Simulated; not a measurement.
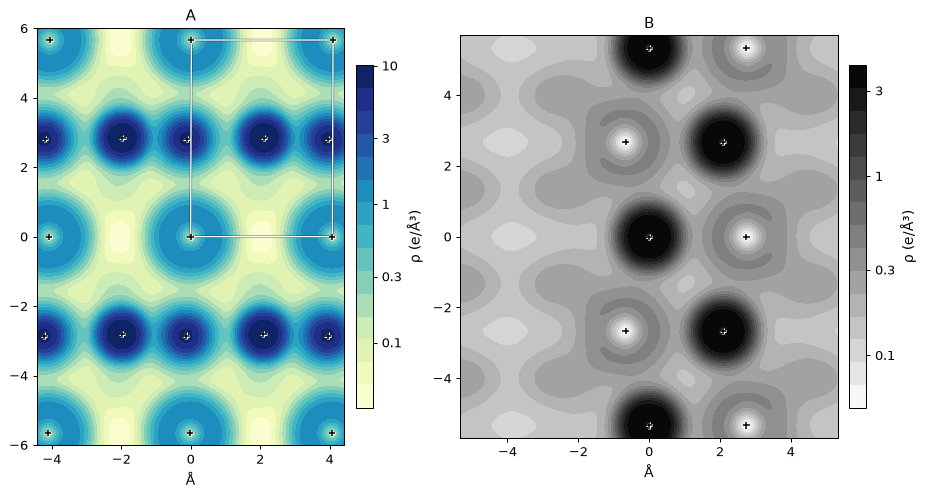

The valence pseudo-density of 2 systems, each on a plane through atoms (crosses mark nuclei in the plane).

Theory: DFT PBE, scalar-relativistic, plane waves, PAW.

System 1: ZrSi, the (101) plane of the conventional cell. Space group Cmcm.

```
CELL_PARAMETERS angstrom
3.77154 0.00000 0.00000
0.00000 9.96150 0.00000
0.00000 0.00000 3.77009
ATOMIC_POSITIONS crystal
Zr 0.00000 0.64513 0.75000
Zr 0.50000 0.14513 0.75000
Zr 0.00000 0.35487 0.25000
Zr 0.50000 0.85487 0.25000
Si 0.00000 0.92141 0.75000
Si 0.50000 0.42141 0.75000
Si 0.00000 0.07859 0.25000
Si 0.50000 0.57859 0.25000
```

System 2: BaTiO$_{3}$, the (110) plane of the conventional cell. Space group P1; changed on purpose from its base cell (all atoms moved at random, sigma 0.02 A a component, cell strained at random, sigma 0.01; relaxed back); computed pressure about 3 GPa in this cell; computed without spin polarisation.

```
Ba Ti O
1.0
     0.00511   -0.01071   -3.97283
    -4.02426   -0.02099    0.00511
     0.02099    4.08071    0.01071
Ba Ti O
1 1 3
Cartesian
  -1.9685 2.0697 -1.9651
  -3.9362 0.0786 -3.9266
  -2.0502 4.0386 -0.0015
  -0.0098 1.9571 -0.0064
  -0.0107 4.0347 -2.0037
```

Q: Match each panel to its system.

A: Panel A is system 2, BaTiO$_{3}$: the plane holds Ba, Ti and O. Ti–O (1.85 Å): ρ at the midpoint is about 0.93 e/Å³. Panel B is system 1, ZrSi: the plane holds Zr and Si. Zr–Si (2.75 Å): the density is about 0.28 e/Å³ at the midpoint.

Wall time of the runs: PBE relaxation (5 atoms), 67 s on 2 threads of Arm Neoverse V2; PBE cell relaxation (4 atoms), 2 min on one thread of Intel Xeon Platinum 8488C (Sapphire Rapids). Launch command of the longer: `dft run input.yaml --threads 1 --pin off --max-ram 2560MiB --backend cpu --events-out ev --progress --plain --runs-dir out`. This isn't a like-for-like benchmark. The hosts were shared with other jobs. The program was a development build.
